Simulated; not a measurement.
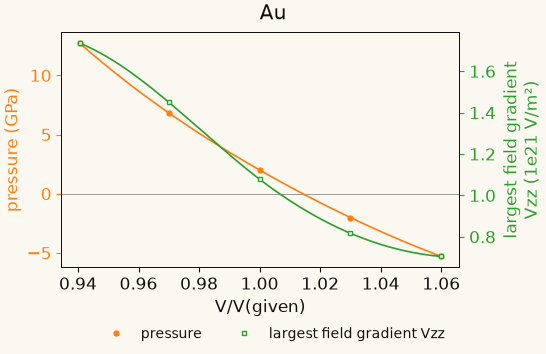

Figure. Pressure and largest field gradient Vzz against V/V(given) for Au, space group P6_3/mmc (No. 194).

V(given) is 17.77 Å³/atom.

The pressure falls from 12.7 GPa at V/V(given) 0.941 to −5.3 GPa at 1.060, and changes sign near 1.015. The largest field gradient Vzz falls from 1.736 1e21 V/m² at V/V(given) 0.941 to 0.705 1e21 V/m² at 1.060. The volume at zero pressure from a fit of the pressures is 18 Å³/atom. The bulk modulus from that fit is 137 GPa.

How it was computed, with an electronic-structure code: periodic Kohn-Sham DFT of a crystal at fixed atoms, scaled to the stated factor times the given cell; pressure positive in compression. Level: PBE, no spin-orbit coupling.

- method: frozen-core PAW
- relativity: scalar
- k mesh: 14×14×8
- occupations: Fermi–Dirac
- smearing width: 0.03 eV
- wave cutoff: 420 eV
- PAW set: soft_2

Cell as given: a = 2.900 Å, b = 2.900 Å, c = 4.880 Å, α = 90.00°, β = 90.00°, γ = 120.00°; 2 atoms.

Keep in mind: field gradient without spin-orbit coupling on heavy atoms; no gap: field gradients move with the k mesh; no spin-orbit coupling on heavy atoms; the atomic fractions, and in a volume scan the shape, are frozen while scaling, which makes layered, chain and framework solids too stiff.

Input of one of the runs behind the figure:
```
crystal:
  lattice:
    - [2.8999984104, 0.0, 0.0]
    - [-1.4499992052, 2.5114722944, 0.0]
    - [0.0, 0.0, 4.88]
  atoms:
    - { symbol: Au, position: [0.3333333333, 0.6666666667, 0.75] }
    - { symbol: Au, position: [0.6666666667, 0.3333333333, 0.25] }
kpoints:
  mp_grid: { grid: [14, 14, 8] }
  band_path:
    path:
      - [0.0, 0.0, 0.0]
      - [0.5, 0.0, 0.0]
      - [0.3333333333, 0.3333333333, 0.0]
      - [0.0, 0.0, 0.0]
      - [0.0, 0.0, 0.5]
      - [0.5, 0.0, 0.5]
      - [0.3333333333, 0.3333333333, 0.5]
      - [0.0, 0.0, 0.5]
      - [0.5, 0.0, 0.5]
    npoints: 8
scf:
  occupations: { method: fermi_dirac, width: 0.03 }
hamiltonian:
  xc: pbe
  pseudopotentials: { kind: paw }
output:
  forces: true
  stress: true
  eigenvalues: true
  efg: { contact_densities: true }
  populations: true
  bader: true
  dos: { projected: true, de: 0.2, e_range: [-14, 8] }
```

Time and hardware: 5 timed runs behind this (inputs of 2 atoms) took 4.6 to 14 s of wall time each (median 4.8 s), on one thread of Arm Neoverse V2 (where recorded). Some hosts were shared, so the times are rough. The program was a development build.
